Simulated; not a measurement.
# Calculations on Pd

### Relaxation

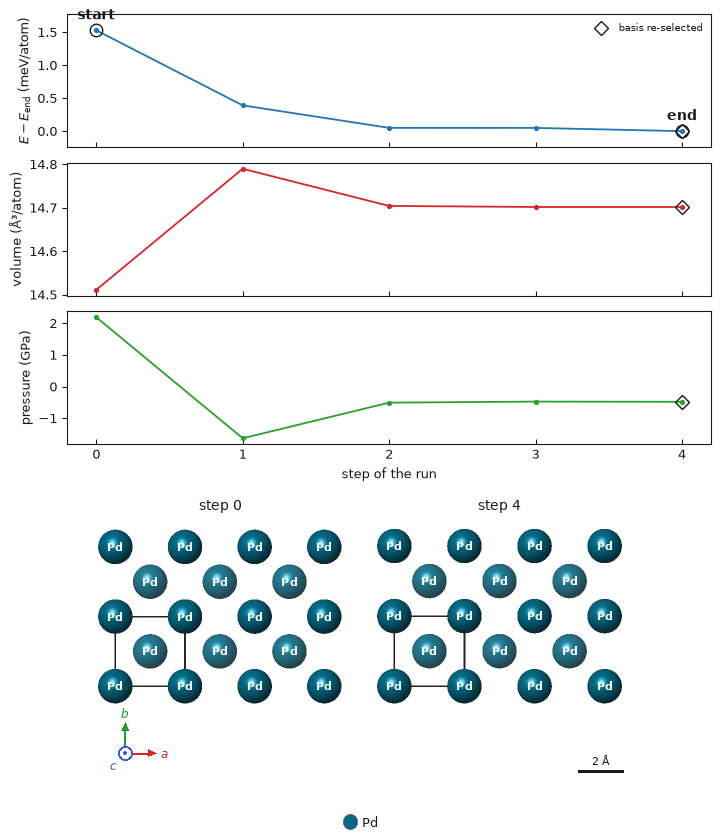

First and last geometry of a relaxation of a crystal of Pd (set up in I4/mmm), with the history of the run. The picture is a spheres-only view of the cell of the calculation, repeated 3 × 2 × 1 with one cell outlined, seen along the c axis.

Case: uniaxial strain along c of -2.0 %; a, b and atoms relaxed.

The calculation used DFT PBEsol, scalar-relativistic, plane waves, PAW.

Input
```yaml
crystal:
  lattice:
    - [3.0990368544, 0.0, 0.0]
    - [0.0, 3.0990368544, 0.0]
    - [0.0, 0.0, 3.0219463854]
  atoms:
    - { symbol: Pd, position: [0.0, 0.0, 0.0] }
    - { symbol: Pd, position: [0.5, 0.5, 0.5] }
basis:
  ecutwfc: 420
kpoints:
  mp_grid: { grid: [14, 14, 14] }
hamiltonian:
  xc: pbesol
scf:
  occupations: { method: gaussian, width: 0.1 }
output:
  forces: true
  stress: true
  eigenvalues: true
relax:
  adjacent_minimum: "off"
  f_tol: 0.008
  max_steps: 40
  cell: { stress_tol: 0.015, fix: [c, angles] }
```

Launched with:
```bash
dft run input.yaml --threads 1 --pin off --max-ram 1331MiB --backend cpu --events-out ev --progress --plain --runs-dir out
```

Q: Did the run converge, and what did it change?

A: It converged. The energy falls by 1.5 meV per atom in 3 accepted moves (4 points after the start). All forces vanish by symmetry, so only the cell relaxes. The pressure goes from 2.19 to −0.48 GPa. The SCF was repeated once at an unchanged geometry on a basis and grid sized afresh for the cell, which shifted the energy by less than 0.05 meV per atom at most. No atom moves by more than 0.005 Å relative to the cell. The volume changes by +1.3 %, with a = b 3.099 → 3.119 Å (+0.7 %), c unchanged at 3.022 Å. Some distances before and after: Pd1–Pd2 2.662 → 2.674 Å. The space group stays I4/mmm (No. 139).

### Relaxation

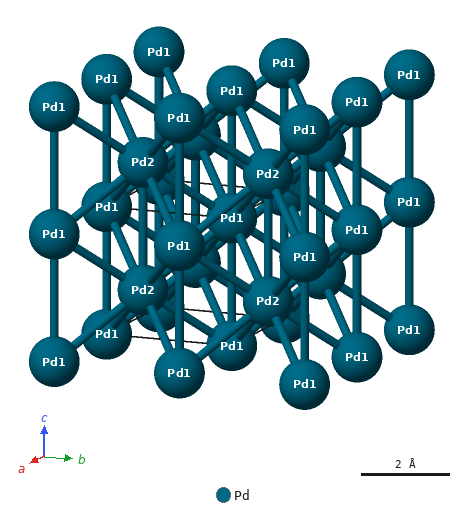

Solid Pd (set up in I4/mmm), before the relaxation. Style: ball-and-stick. Shown: the cell of the calculation, repeated 2 × 2 × 2 with one cell outlined, slightly off an axis.

Case: uniaxial strain along c of -3.0 %; a, b and atoms relaxed.

These are results of DFT PBEsol, scalar-relativistic, plane waves, PAW, not measurements.

Input file:
```yaml
crystal:
  lattice:
    - [3.1067459013, 0.0, 0.0]
    - [0.0, 3.1067459013, 0.0]
    - [0.0, 0.0, 2.9911101978]
  atoms:
    - { symbol: Pd, position: [0.0, 0.0, 0.0] }
    - { symbol: Pd, position: [0.5, 0.5, 0.5] }
basis:
  ecutwfc: 420
kpoints:
  mp_grid: { grid: [14, 14, 14] }
hamiltonian:
  xc: pbesol
scf:
  occupations: { method: gaussian, width: 0.1 }
output:
  forces: true
  stress: true
  eigenvalues: true
relax:
  adjacent_minimum: "off"
  f_tol: 0.008
  max_steps: 40
  cell: { stress_tol: 0.015, fix: [c, angles] }
```

Launched with:
```bash
dft run input.yaml --threads 1 --pin off --max-ram 1331MiB --backend cpu --events-out ev --progress --plain --runs-dir out
```

What does the optimiser find from here?

After 3 accepted moves (4 points after the start) the energy has fallen by 6.4 meV per cell of the calculation. All forces vanish by symmetry, so only the cell relaxes. The pressure goes from 3.28 to −0.58 GPa. The SCF was repeated once at an unchanged geometry on a basis and grid sized afresh for the cell, which shifted the energy by 0.1 meV per cell of the calculation at most. The atoms keep their places relative to the cell (all moves are under 0.005 Å). The volume changes by +1.9 %, with a = b 3.107 → 3.136 Å (+0.9 %), c unchanged at 2.991 Å. Among the contacts that change: Pd1–Pd2 2.658 → 2.675 Å. The space group stays I4/mmm (No. 139). The run took roughly 80 core-seconds on a shared host.

Step by step:

```json
{"step": "0", "E − E(0), meV/atom": "0.00", "pressure, GPa": "3.28", "volume, Å³/atom": "14.435", "note": ""}
{"step": "1", "E − E(0), meV/atom": "-2.42", "pressure, GPa": "-2.20", "volume, Å³/atom": "14.831", "note": ""}
{"step": "2", "E − E(0), meV/atom": "-3.10", "pressure, GPa": "-0.64", "volume, Å³/atom": "14.711", "note": ""}
{"step": "3", "E − E(0), meV/atom": "-3.10", "pressure, GPa": "-0.57", "volume, Å³/atom": "14.706", "note": ""}
{"step": "4", "E − E(0), meV/atom": "-3.18", "pressure, GPa": "-0.58", "volume, Å³/atom": "14.706", "note": "same geometry, new basis"}
```

After the run, drawn alike:

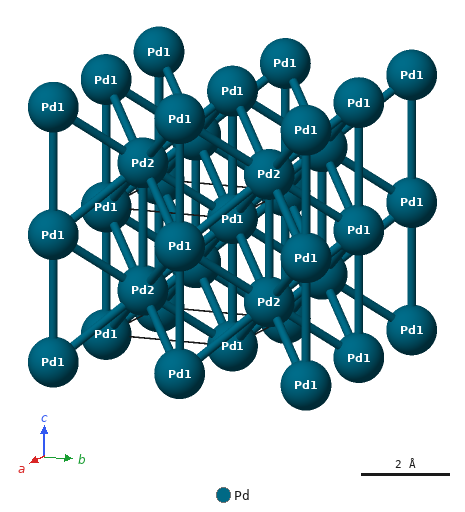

### Series

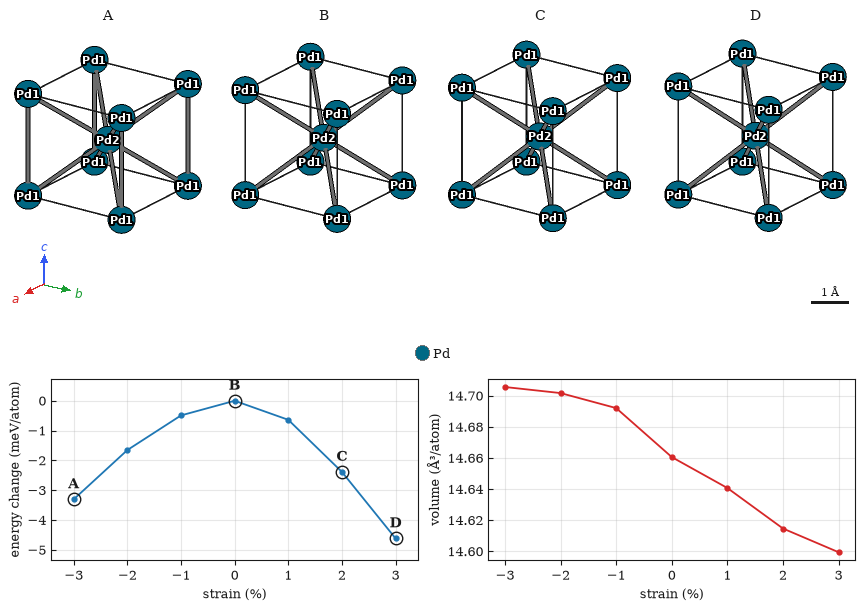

Members of a series of calculations on crystalline Pd (set up in Im-3m), marked on the first curve. The picture is a ball-and-stick view of the cell of the calculation, seen from a free direction.

Method: DFT PBEsol, scalar-relativistic, plane waves, PAW. Settings: plane-wave cutoff 420 eV; k-point mesh 14 × 14 × 14; occupations gaussian; smearing width 0.1 eV; no spin polarisation.

Q: Describe the series.

A: Uniaxial strain along c; a, b and atoms relaxed. A (strain −3.0 %): energy change −3.3 meV/atom, volume 14.71 Å³ per atom. B (strain 0.0 %): energy change 0.0 meV/atom, volume 14.66 Å³ per atom. C (strain 2.0 %): energy change −2.4 meV/atom, volume 14.61 Å³ per atom. D (strain 3.0 %): energy change −4.6 meV/atom, volume 14.60 Å³ per atom. The rest compares A with D. Cell: a = b 3.136 → 3.032 Å (−3.3 %), c 2.991 → 3.176 Å (+6.2 %). Volume −0.7 %. Among the bonded contacts that change: Pd–Pd 2.991 → 3.176 Å, Pd–Pd 2.675 → 2.668 Å.
